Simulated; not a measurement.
# What a change does: single-point calculation on MoSi$_{2}$

System: MoSi$_{2}$ (I4/mmm, 3 atoms in the cell).
Method of run 1: DFT r2SCAN, scalar-relativistic, plane waves, PAW, no spin polarisation.

The structure derives from an entry of the Crystallography Open Database. Text and figures count atoms from 1; the logs count them from 0 in places.

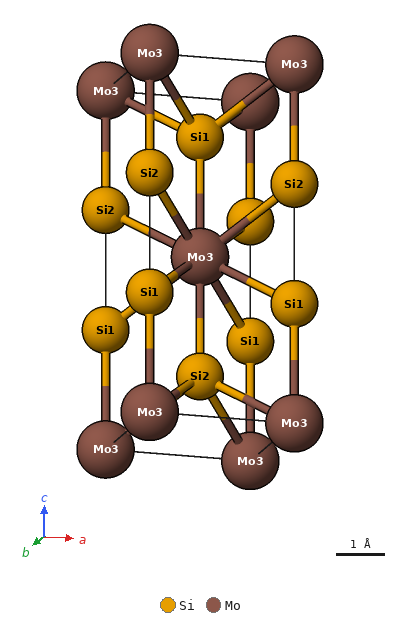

Figure 1. The structure (ball-and-stick view of the cell 2 times as large as that of the calculation, set on its symmetry axes, seen at an oblique angle; atoms are numbered from 1 in the order of the input). An atom can appear more than once, as a periodic image.

Input file, run 1:
```yaml
crystal:
  lattice:
    - [-1.6, 1.6, 3.9305]
    - [1.6, -1.6, 3.9305]
    - [1.6, 1.6, -3.9305]
  atoms:
    - { symbol: Si, position: [0.333, 0.333, 0.0] }
    - { symbol: Si, position: [0.667, 0.667, 0.0] }
    - { symbol: Mo, position: [0.0, 0.0, 0.0] }
basis:
  ecutwfc: 500
kpoints:
  mp_grid: { grid: [8, 8, 8] }
hamiltonian:
  xc: r2scan
scf:
  occupations: { method: gaussian, width: 0.1 }
output:
  forces: true
  stress: true
  eigenvalues: true
```

Command:
```bash
dft run input.yaml --threads 1 --pin off --max-ram 2560MiB --backend cpu --events-out ev --progress --plain --runs-dir out
```

Hardware: 1 thread of Arm Neoverse V2, 24 GiB of memory available, shared host.

Output, shortened to warnings, some set-up lines, iterations and results (run 1):
```
Basis set: ecut = 500 eV, 1039 PW (Γ), FFT grids on a1+a3, a2+a3, a3, exchange–correlation on 96×96×144 points (64 copies of the dense FFT grid, shifted against one another)
Symmetry: 16 space group operations
k-points: 59 of 512
Initial density: superposition of atomic densities (neutral atoms: chi_scale 0, normalization atom), corrected by the library's trained network
[...]
SCF iter   1: F=—  HF=-6247.103181 eV  |F-HF|=—  |Δ(HF+E_count)|=         —  Δρ=7.68e-3  dr2=1.74e-2  dr2_τ=3.46e-2  ethr=1.77e-3  ⟨swp⟩=5.1  Hψ=4905  notcnv=0
SCF iter   2: F=—  HF=-6247.138500 eV  |F-HF|=—  |Δ(HF+E_count)|=   3.53e-2  Δρ=3.89e-3  dr2=5.38e-3  dr2_τ=4.14e-4  ethr=7.90e-5  ⟨swp⟩=2.0  Hψ=2016  notcnv=0  defer=4
SCF iter   3: F=—  HF=-6247.139571 eV  |F-HF|=—  |Δ(HF+E_count)|=   1.07e-3  Δρ=2.92e-3  dr2=5.87e-3  dr2_τ=4.30e-4  ethr=2.45e-5  ⟨swp⟩=2.0  Hψ=1292  notcnv=0  defer=4
SCF iter   4: F=—  HF=-6247.138707 eV  |F-HF|=—  |Δ(HF+E_count)|=   8.64e-4  Δρ=5.44e-4  dr2=5.73e-5  dr2_τ=1.33e-5  ethr=2.45e-5  ⟨swp⟩=2.5  Hψ=1342  notcnv=0  defer=4
SCF iter   5: F=—  HF=-6247.138729 eV  |F-HF|=—  |Δ(HF+E_count)|=   2.14e-5  Δρ=1.82e-4  dr2=6.22e-6  dr2_τ=4.84e-7  ethr=2.60e-7  ⟨swp⟩=2.2  Hψ=1361  notcnv=0  defer=4
SCF iter   6: F=—  HF=-6247.138740 eV  |F-HF|=—  |Δ(HF+E_count)|=   1.08e-5  Δρ=3.37e-5  dr2=2.67e-7  dr2_τ=9.78e-9  ethr=2.83e-8  ⟨swp⟩=2.3  Hψ=1439  notcnv=0  defer=4
SCF iter   7: F=-6247.138741 eV  HF=-6247.138741 eV  |F-HF|=1.41e-8  |Δ(HF+E_count)|=   1.05e-6  Δρ=1.02e-5  dr2=4.63e-8  dr2_τ=5.39e-9  ethr=4.55e-10  ⟨swp⟩=6.3  Hψ=4384  …
SCF 1 converged in 7 iterations: F = -6247.138741 eV  dr2 = 4.63e-8
SCF converged after 7 iterations
Free energy (F): -6247.138741 eV
Harris-Foulkes:  -6247.138741 eV  (|F-HF|=1.41e-8)
Internal energy: -6247.138023 eV  (E = F + TS)
E sigma→0 (E₀):  -6247.138382 eV
Entropy (-TS):   -0.000717 eV (-0.239 meV/atom)
Fermi energy:    15.917580 eV
--- Per-component energies (eV) ---
  E_band       = -61.594698
  E_kinetic    = 530.174645
  E_local      = -1144.005450  (includes V_loc(G=0)·N_el)
  E_nonlocal   = 190.015134
  E_hartree    = 426.643521
  E_xc         = -285.863178
  E_vxc        = -362.972174  (∫ρ·V_xc dr)
  E_paw        = -4256.206530  (= ΣΔE_a)
  E_vpaw       = -149.651689  (= ΣTr[D̂ρ^β])
  E_aug_tail   = 0.000022  (compensation charges beyond the density's cutoff)
  E_vtau       = 21.564602  (kinetic-family band-sum trace: ∫τ·v_τ [+ j·A + Jᵃ·Aᵃ] dr)
  E_ewald      = -1707.522119
  E_core_change = -0.374070  (= ΣΔE_core)
  E_smearing   = -0.000717  (= −TS)
  E_closure    = 0.000000  (closes the sum)
  Σ components = -6247.138741   (vs F -6247.138741, Δ=0.00e0)
--- Forces (eV/Å), atoms counted from 1 ---
  atom   1  Si     0.00000000     0.00000000     0.38823216
  atom   2  Si    -0.00000000     0.00000000    -0.38823216
  atom   3  Mo     0.00000000    -0.00000000     0.00000000
  max |Σ_I F_I| component: 5.55e-17 eV/Å
--- Stress (GPa, compression-positive) ---
       -0.449847       0.000000       0.000000
        0.000000      -0.449847       0.000000
        0.000000       0.000000      -3.413927
  P = ⅓ Tr σ = -1.4379 GPa (-14.379 kbar)
```

The input of run 2 differs as follows (lines with − go, lines with + come):
```diff
-    - [-1.6, 1.6, 3.9305]
-    - [1.6, -1.6, 3.9305]
-    - [1.6, 1.6, -3.9305]
+    - [-1.6180701971, 1.6180701971, 3.9414858463]
+    - [1.6180701971, -1.6180701971, 3.9414858463]
+    - [1.6180701971, 1.6180701971, -3.9414858463]
-    - { symbol: Si, position: [0.333, 0.333, 0.0] }
-    - { symbol: Si, position: [0.667, 0.667, 0.0] }
+    - { symbol: Si, position: [0.3357565527, 0.3357565527, 0.0] }
+    - { symbol: Si, position: [0.6642434473, 0.6642434473, 0.0] }
-  mp_grid: { grid: [8, 8, 8] }
+  mp_grid: { grid: [18, 18, 18] }
+  convergence: { dr2_threshold: 1.0e-11 }
```

How does run 2 compare with run 1?

With the same functional and potentials, run 2 lies 5.7 meV per atom higher (other lines of the input change too). The pressure goes from −1.44 to −6.03 GPa. The largest force goes from 0.388 to 0.007 eV/Å. The volume per atom goes from 13.42 to 13.76 Å³. The SCF takes 9 iterations against 7. The irreducible k-points go from 59 to 480. The plane waves at Γ go from 1039 to 1063. On the same kind of shared host run 2 took about 12 times as long.

Output, shortened to warnings, some set-up lines, iterations and results (run 2):
```
Basis set: ecut = 500 eV, 1063 PW (Γ), exchange–correlation on 144×144×144 points (64 copies of the dense FFT grid, shifted against one another)
Symmetry: 16 space group operations
k-points: 480 of 5832
Initial density: superposition of atomic densities (neutral atoms: chi_scale 0, normalization atom), corrected by the library's trained network
[...]
SCF iter   1: F=—  HF=-6247.086643 eV  |F-HF|=—  |Δ(HF+E_count)|=         —  Δρ=7.66e-3  dr2=1.80e-2  dr2_τ=3.23e-2  ethr=1.77e-3  ⟨swp⟩=5.1  Hψ=39915  notcnv=0
SCF iter   2: F=—  HF=-6247.121929 eV  |F-HF|=—  |Δ(HF+E_count)|=   3.53e-2  Δρ=4.75e-3  dr2=6.96e-3  dr2_τ=1.57e-4  ethr=8.18e-5  ⟨swp⟩=2.0  Hψ=16316  notcnv=0
SCF iter   3: F=—  HF=-6247.121618 eV  |F-HF|=—  |Δ(HF+E_count)|=   3.11e-4  Δρ=8.85e-4  dr2=3.30e-4  dr2_τ=7.98e-5  ethr=3.17e-5  ⟨swp⟩=3.0  Hψ=13209  notcnv=0
SCF iter   4: F=—  HF=-6247.121557 eV  |F-HF|=—  |Δ(HF+E_count)|=   6.13e-5  Δρ=2.36e-4  dr2=1.52e-5  dr2_τ=2.19e-6  ethr=1.50e-6  ⟨swp⟩=2.3  Hψ=11378  notcnv=0
SCF iter   5: F=—  HF=-6247.121566 eV  |F-HF|=—  |Δ(HF+E_count)|=   8.80e-6  Δρ=5.90e-5  dr2=2.02e-6  dr2_τ=1.52e-7  ethr=6.92e-8  ⟨swp⟩=2.0  Hψ=10557  notcnv=0
SCF iter   6: F=—  HF=-6247.121566 eV  |F-HF|=—  |Δ(HF+E_count)|=   2.47e-7  Δρ=1.74e-5  dr2=9.54e-8  dr2_τ=5.66e-9  ethr=9.16e-9  ⟨swp⟩=2.6  Hψ=11127  notcnv=0
SCF iter   7: F=—  HF=-6247.121566 eV  |F-HF|=—  |Δ(HF+E_count)|=   2.15e-7  Δρ=5.72e-6  dr2=9.52e-9  dr2_τ=3.06e-10  ethr=4.34e-10  ⟨swp⟩=2.0  Hψ=10439  notcnv=0
SCF iter   8: F=—  HF=-6247.121566 eV  |F-HF|=—  |Δ(HF+E_count)|=   3.00e-8  Δρ=8.35e-7  dr2=1.53e-10  dr2_τ=6.71e-12  ethr=4.33e-11  ⟨swp⟩=2.0  Hψ=10581  notcnv=0
SCF iter   9: F=-6247.121566 eV  HF=-6247.121566 eV  |F-HF|=1.82e-12  |Δ(HF+E_count)|=  4.87e-10  Δρ=8.21e-8  dr2=2.09e-12  dr2_τ=2.18e-13  ethr=1.00e-12  ⟨swp⟩=4.3  Hψ=36127 …
SCF 1 converged in 9 iterations: F = -6247.121566 eV  dr2 = 2.09e-12
SCF converged after 9 iterations
Free energy (F): -6247.121566 eV
Harris-Foulkes:  -6247.121566 eV  (|F-HF|=1.82e-12)
Internal energy: -6247.120480 eV  (E = F + TS)
E sigma→0 (E₀):  -6247.121023 eV
Entropy (-TS):   -0.001086 eV (-0.362 meV/atom)
Fermi energy:    15.479281 eV
--- Per-component energies (eV) ---
  E_band       = -71.012677
  E_kinetic    = 527.960834
  E_local      = -1163.376398  (includes V_loc(G=0)·N_el)
  E_nonlocal   = 189.700701
  E_hartree    = 432.176542
  E_xc         = -285.000385
  E_vxc        = -361.709988  (∫ρ·V_xc dr)
  E_paw        = -4256.021738  (= ΣΔE_a)
  E_vpaw       = -149.437005  (= ΣTr[D̂ρ^β])
  E_aug_tail   = 0.000023  (compensation charges beyond the density's cutoff)
  E_vtau       = 21.496068  (kinetic-family band-sum trace: ∫τ·v_τ [+ j·A + Jᵃ·Aᵃ] dr)
  E_ewald      = -1692.185989
  E_core_change = -0.374070  (= ΣΔE_core)
  E_smearing   = -0.001086  (= −TS)
  E_closure    = -0.000000  (closes the sum)
  Σ components = -6247.121566   (vs F -6247.121566, Δ=0.00e0)
--- Forces (eV/Å), atoms counted from 1 ---
  atom   1  Si     0.00000000     0.00000000     0.00678261
  atom   2  Si    -0.00000000    -0.00000000    -0.00678261
  atom   3  Mo    -0.00000000     0.00000000    -0.00000000
  max |Σ_I F_I| component: 1.39e-17 eV/Å
--- Stress (GPa, compression-positive) ---
       -6.056236      -0.000000       0.000000
       -0.000000      -6.056236      -0.000000
        0.000000      -0.000000      -5.984316
  P = ⅓ Tr σ = -6.0323 GPa (-60.323 kbar)
```

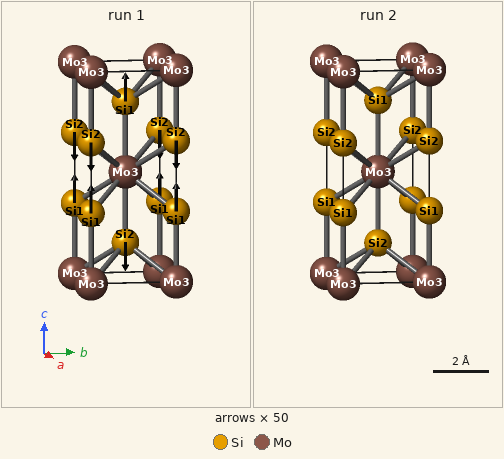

Figure 2. The two input geometries at one scale (ball-and-stick view of the cell 2 times as large as that of the calculation, set on its symmetry axes, seen slightly off an axis). The black arrows on the first give the shifts of the atoms relative to the cell, magnified 50 times. The largest moves relative to the cell, 0.022 Å, are those of Si1 and Si2. Mo stays in place. The drawn cell changes as follows: a = b 3.200 → 3.236 Å (+1.1 %), c 7.861 → 7.883 Å (+0.3 %); the volume changes by +2.6 %. Among the contacts that change: Si1–Mo3 2.618 → 2.647 Å.

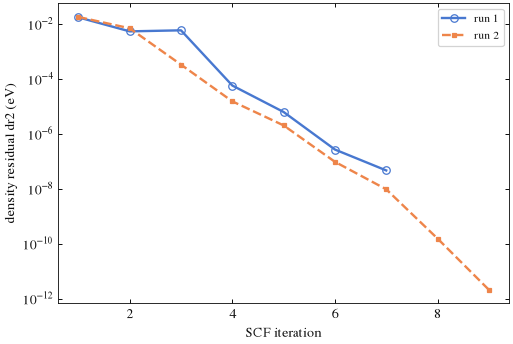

Figure 3. Convergence of the two runs: density residual dr2 against the SCF iteration. Run 1 takes 7 iterations in all, and run 2 takes 9.

The two runs side by side:

| quantity | run 1 | run 2 |
| --- | --- | --- |
| outcome | converged | converged |
| free energy per atom (eV) | −2082.3796 | −2082.3739 |
| gap on the mesh (eV) | 0.00 | 0.00 |
| pressure (GPa) | −1.44 | −6.03 |
| volume per atom (Å³) | 13.42 | 13.76 |
| largest force (eV/Å) | 0.388 | 0.007 |
| SCF iterations | 7 | 9 |
| irreducible k-points | 59 | 480 |
| plane waves at Γ | 1039 | 1063 |
| wall time (shared host) | 5 s | 58 s |

For run 2: The cell is under a tension of 6.0 GPa at this level, so it is not at its volume of zero pressure.
